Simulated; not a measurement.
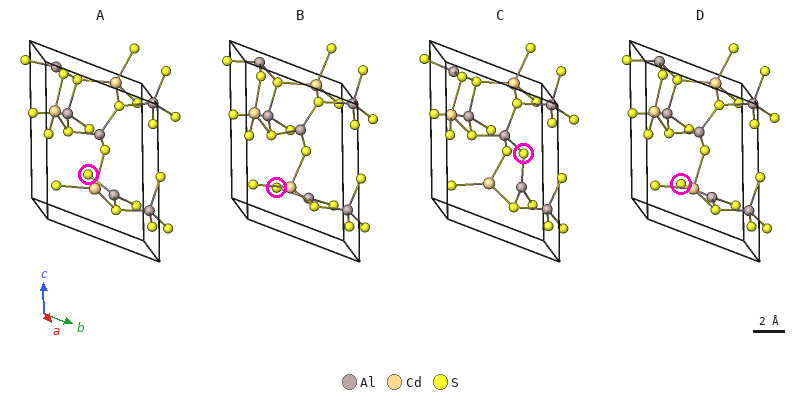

4 geometries from a converged minimum-energy path of a defect cell of composition Al6Cd3S11 (cell charge +2) with an S vacancy (20 atoms in the cell), shuffled. A ball-and-stick model of the simulation cell (origin moved), seen from a free direction. The moving atom is ringed, with any periodic copies. Bonds to atoms that aren't drawn are left out.

Computed with an electronic-structure code, DFT PBE, scalar-relativistic, plane waves, PAW. Run with plane-wave cutoff 420 eV; k-point mesh 4 × 4 × 4; Gaussian smearing 0.05 eV; 3 movable images; climbing image; force threshold 0.05 eV/Å; iteration limit 60.

Which of them lies highest in energy?

Answer. A. In order along the path, whose images run from 0 to 4: C (image 0, 0.00 eV), A (image 2, +1.43 eV), D (image 3, +0.53 eV), B (image 4, +0.07 eV). It is a vacancy jump: a nearby atom moves into the empty site and leaves its own site empty. An S atom travels furthest, 3.83 Å from end to end, roughly along [−1 −2 −2], on a path that bends up to 0.40 Å away from the straight line. At the highest image its nearest neighbour (Al) is 2.14 Å away, against 2.19 Å at the start, and the surrounding atoms stand up to 0.60 Å off the mean of their end positions.

Limits of the set-up: the periodic images lie only 6.5 Å apart, so the values are limited by the cell's size; the cell is charged, on a uniform background, and energies carry no finite-size correction.

Run time: the PBE path search behind this (20 atoms in its input) took 13 min (wall time) on 4 threads of Intel Xeon Platinum 8581C (Emerald Rapids), with a peak memory of 4.6 GiB. The command was `dft run input.yaml --threads 4 --pin off --max-ram 9216MiB --backend cpu --events-out ev --progress --plain --runs-dir out`. The host was shared with other jobs. The program was a development build.
